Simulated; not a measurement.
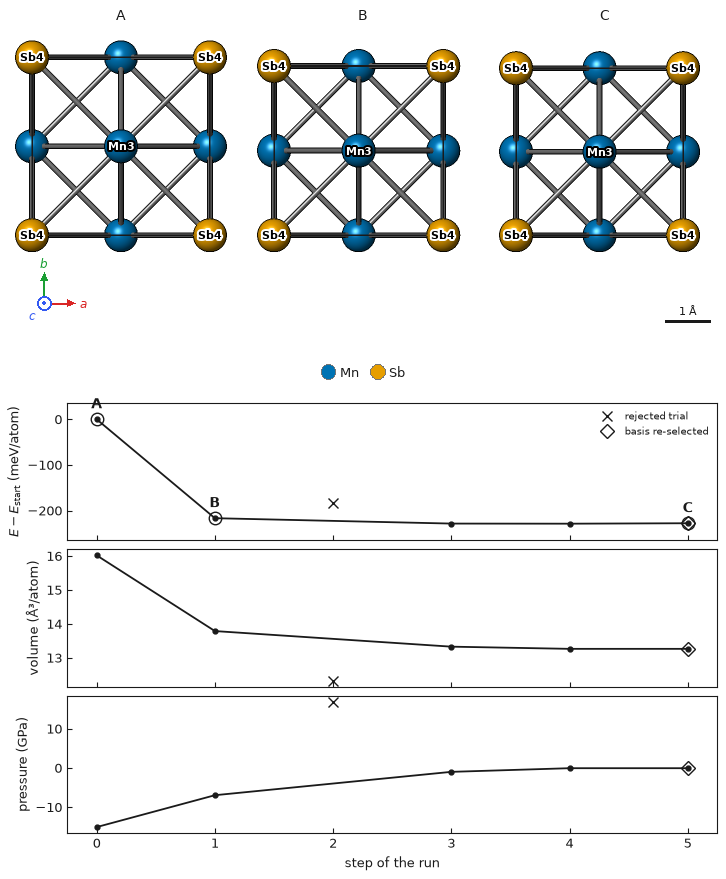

Frames of a relaxation of solid Mn3Sb (set up in Pm-3m) (coarse preliminary run), marked on the history of the run. A ball-and-stick model of the cell of the calculation, seen along the c axis.

All numbers below come from DFT PBEsol, scalar-relativistic, plane waves, PAW.

Input file:
```yaml
crystal:
  lattice:
    - [4.0017, 0.0, 0.0]
    - [0.0, 4.0017, 0.0]
    - [0.0, 0.0, 4.0017]
  atoms:
    - { symbol: Mn, position: [0.0, 0.5, 0.5], spin: 2.98 }
    - { symbol: Mn, position: [0.5, 0.0, 0.5], spin: 2.98 }
    - { symbol: Mn, position: [0.5, 0.5, 0.0], spin: 2.98 }
    - { symbol: Sb, position: [0.0, 0.0, 0.0], spin: -0.17 }
basis:
  ecutwfc: 420
kpoints:
  mp_grid: { grid: [6, 6, 6] }
hamiltonian:
  xc: pbesol
scf:
  occupations: { method: gaussian, width: 0.1 }
output:
  forces: true
  stress: true
  eigenvalues: true
  populations: true
magnetization:
  spin_polarized: true
relax:
  adjacent_minimum: "off"
  f_tol: 0.05
  max_steps: 80
  cell: { stress_tol: 0.5 }
```

Command:
```bash
dft run input.yaml --threads 1 --pin off --max-ram 2560MiB --backend cpu --events-out ev --progress --plain --runs-dir out
```

> What happens along the run?

Over 3 accepted moves (5 points after the start) the energy falls by 228 meV per atom. All forces vanish by symmetry, so only the cell relaxes. Pressure: −15.06 GPa at the start and −0.05 GPa at the end. The line search rejected the trial step at point 2 of the run, counted from 0. The SCF was repeated once at an unchanged geometry on a basis and grid sized afresh for the cell, which shifted the energy by 1.0 meV per atom at most. No atom moves by more than 0.005 Å relative to the cell. The volume changes by −17.2 %, with a = b = c 4.002 → 3.758 Å (−6.1 %). Some distances before and after: Mn1–Mn2 2.830 → 2.657 Å, Mn1–Sb4 2.830 → 2.657 Å. The space group stays Pm-3m (No. 221). Energy changes below include the shifts from bases selected anew. From step 0 to 1: volume −13.9 %, energy −217 meV per atom. From step 1 to 5: volume −3.8 %, energy −11.1 meV per atom.

```csv
step,"E − E(0), meV/atom","pressure, GPa","volume, Å³/atom",note
0,0.00,-15.06,16.020,
1,-216.54,-6.93,13.790,
2,-183.28,16.87,12.330,rejected
3,-228.33,-0.98,13.330,
4,-228.56,-0.05,13.266,
5,-227.60,-0.05,13.266,"same geometry, new basis"
```

Run time: a run of the PBEsol cell relaxation behind this (4 atoms in its input) took 49 s (wall time) on one thread of Arm Neoverse V2, with a peak memory of 0.41 GiB. The host was shared, so the time is rough. The program was a development build.
